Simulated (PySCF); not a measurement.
## A series of single points on GeSe

System: GeSe (2 atoms in the cell).
Method: Kohn-Sham DFT of a periodic cell in Gaussian orbitals, PBE, DZVP-MOLOPT-SR/GTH-PBE, no spin polarisation (PySCF 2.14.0).

The 7 runs differ only in the geometry, by an even scaling of the cell at fixed fractional positions. The structure derives from a Materials Project entry.

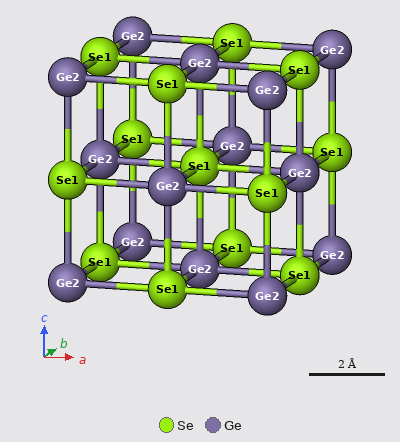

Figure 1. The structure of run 4 (ball-and-stick view of the cell 4 times as large as that of the calculation, set on its symmetry axes, seen slightly off an axis; atoms are numbered from 1 in the order of the input).

**Input of run 4**
```python
import json
import numpy as np
from pyscf.pbc import gto, scf, dft, df

cell = gto.Cell()
cell.a = '''
  0.0000000000    2.8084536552    2.8084536552
  2.8084536552    0.0000000000    2.8084536552
  2.8084536552    2.8084536552    0.0000000000'''
cell.atom = '''
Se   2.8084536552    2.8084536552    2.8084536552
Ge   0.0000000000    0.0000000000    0.0000000000'''
cell.unit = 'A'
cell.basis = {'Ge': 'DZVP-MOLOPT-SR-GTH-q4', 'Se': 'DZVP-MOLOPT-SR-GTH-q6'}
cell.pseudo = {'Ge': 'GTH-PBE-q4', 'Se': 'GTH-PBE-q6'}
cell.ke_cutoff = 80  # hartree
cell.exp_to_discard = 0.05
cell.precision = 1e-08
cell.space_group_symmetry = True
cell.symmorphic = False
cell.max_memory = 4900  # MB
cell.verbose = 4
cell.build()

res = {}
kpts = cell.make_kpts([4, 4, 4], space_group_symmetry=True, time_reversal_symmetry=True)
cell.space_group_symmetry = False  # the mesh holds the operations; no search on the supercells of the integral code
mf = dft.KRKS(cell, kpts, xc='pbe')
mf = mf.multigrid_numint()
mf = mf.smearing(sigma=0.00183747, method='fermi')  # hartree
mf.conv_tol = 1e-07
mf.max_cycle = 60

mf.kernel()
res.update(converged=bool(mf.converged), e_tot=mf.e_tot, nelec=cell.nelectron, nao=cell.nao, mesh=list(map(int, cell.mesh)), a=cell.lattice_vectors().tolist(), coords=cell.atom_coords().tolist(),
           mo_energy=[np.real(x).tolist() for x in mf.mo_energy], mo_occ=[np.real(x).tolist() for x in mf.mo_occ])
res.update(e_free=mf.e_free, e_zero=mf.e_zero)
res.update(kpts=kpts.kpts_scaled_ibz.tolist(), weights=kpts.weights_ibz.tolist())
res['parts'] = {k: float(np.real(v)) for k, v in mf.scf_summary.items() if np.isscalar(v)}
json.dump(res, open('results.json', 'w'))
if not mf.converged:
    raise SystemExit('SCF not converged')

print('levels (eV)')
for i, kp in enumerate(res['kpts'][:40]):
    print('k %7.4f %7.4f %7.4f  ' % tuple(kp), ' '.join('%.3f' % (x * 27.211386) for x in res['mo_energy'][i][:10]))

mf = mf.to_khf()  # unfold to the whole mesh
kpts = mf.kpts
# Mulliken populations
dm, s = np.asarray(mf.make_rdm1()), np.asarray(mf.get_ovlp())
sites = cell.aoslice_by_atom()[:, 2:]
tot = np.einsum('kij,kji->i', dm, s).real / len(kpts)
res['mulliken'] = [cell.atom_charge(i) - tot[a0:a1].sum() for i, (a0, a1) in enumerate(sites)]
print('Mulliken charges', np.round(res['mulliken'], 5))
res['done'] = True
json.dump(res, open('results.json', 'w'))
```

Command:
```bash
OMP_NUM_THREADS=2 python -u run.py > log
```

Run 2 differs from it as follows:
```diff
-  0.0000000000    2.8084536552    2.8084536552
-  2.8084536552    0.0000000000    2.8084536552
-  2.8084536552    2.8084536552    0.0000000000'''
+  0.0000000000    2.7704969259    2.7704969259
+  2.7704969259    0.0000000000    2.7704969259
+  2.7704969259    2.7704969259    0.0000000000'''
-Se   2.8084536552    2.8084536552    2.8084536552
+Se   2.7704969259    2.7704969259    2.7704969259
```

**Results, with one run withheld**

| run | volume per atom (Å³) | free energy per atom, from the lowest run given (meV) | gap on the mesh (eV) |
| --- | --- | --- | --- |
| 1 | 20.822 | 28.50 | 0.31 |
| 2 | 21.265 | ? | ? |
| 3 | 21.708 | 6.90 | 0.17 |
| 4 | 22.151 | 1.87 | 0.10 |
| 5 | 22.594 | 0.00 | 0.04 |
| 6 | 23.037 | 0.90 | 0.02 |
| 7 | 23.481 | 4.30 | 0.08 |

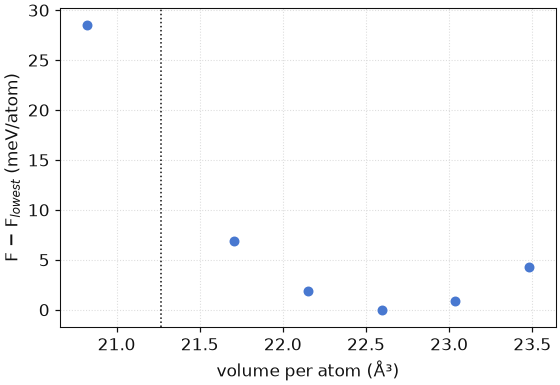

Figure 2. Free energy per atom of the runs given; the dotted line marks run 2.

Estimate the energy of run 2 from the others.

A cubic polynomial in V^(−2/3) (the Birch–Murnaghan form), fitted to the 6 runs given, misses them by at most 0.02 meV per atom. With x = V^(−2/3) − 0.12633 Å⁻², it reads F = 1.0532 + 1516.7 x + 5.327e+05 x² + 3.9397e+06 x³ (meV per atom). At run 2 it gives 15.62 meV per atom, and the run itself gives 15.58. The fit has its minimum at 22.659 Å³ per atom, where V d²F/dV² gives 50.5 GPa: the bulk modulus at this level, since symmetry fixes the shape and the positions. The gap on the mesh lies between 0.02 eV (run 6) and 0.31 eV (run 1); run 2 has 0.24 eV. These are gaps of this functional on this mesh, which can miss the band edges; they aren't the measured gap.

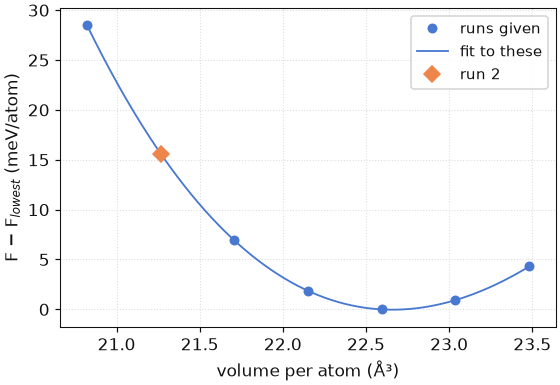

Figure 3. The fit and the withheld run.

**Output, shortened to warnings, some set-up lines, iterations and results (run 2)**
```
k-points in IBZ                         weights
[...]
cycle= 1 E= -13.3451877450824  delta_E= -0.154  |g|= 0.634  |ddm|= 6.97
cycle= 2 E= -13.3141936911316  delta_E= 0.031  |g|= 0.858  |ddm|= 4.39
cycle= 3 E= -13.374619082167  delta_E= -0.0604  |g|= 0.00842  |ddm|= 3.25
cycle= 4 E= -13.3746298599617  delta_E= -1.08e-05  |g|= 0.00018  |ddm|= 0.0365
cycle= 5 E= -13.374629762683  delta_E= 9.73e-08  |g|= 3.08e-05  |ddm|= 0.00114
    sigma = 0.00183747  Optimized mu = 0.285664709043  entropy = 0.0743593594515
nelec by numeric integration = 9.999999999999988
    Total E(T) = -13.3746297571279  Free energy = -13.3747663902201  E0 = -13.374698073674
Extra cycle  E= -13.3746297571279  delta_E= 5.56e-09  |g|= 3.72e-05  |ddm|= 0.000168
converged SCF energy = -13.3746297571279
levels (eV)
k  0.0000  0.0000  0.0000   -7.649 2.268 5.160 5.160 5.160 11.864 11.864 11.864 14.891 14.891
k  0.5000  0.5000  0.0000   -5.732 0.209 0.827 3.182 3.182 11.815 13.512 13.512 14.911 18.767
k  0.5000  0.5000  0.5000   -6.069 -2.179 5.355 5.355 7.655 7.892 8.156 8.156 18.878 21.263
k  0.7500  0.5000  0.2500   -5.618 -0.919 1.763 1.763 6.631 8.724 13.733 13.733 16.806 16.806
k  0.7500  0.7500  0.0000   -6.845 0.248 4.014 4.014 5.209 10.001 12.380 12.380 13.164 17.689
k  0.7500  0.7500  0.2500   -5.931 -1.286 2.609 3.949 4.720 10.789 10.906 12.474 14.850 20.751
k  0.7500  0.7500  0.5000   -6.224 -1.224 2.673 5.140 6.471 8.803 9.039 12.787 17.332 18.214
k  0.7500  0.7500  0.7500   -7.034 -0.139 5.194 5.194 6.519 9.595 9.595 9.771 16.392 16.840
Mulliken charges [-0.33219  0.33219]
```

Notes: The k-point mesh may be coarse for a cell of this size, so the results may not be converged.

Timing: 7 timed runs behind this (inputs of 2 atoms) needed 20 to 43 s of wall time each (median 39 s), on 2 threads of Arm Neoverse V1. The hosts were shared with other jobs.
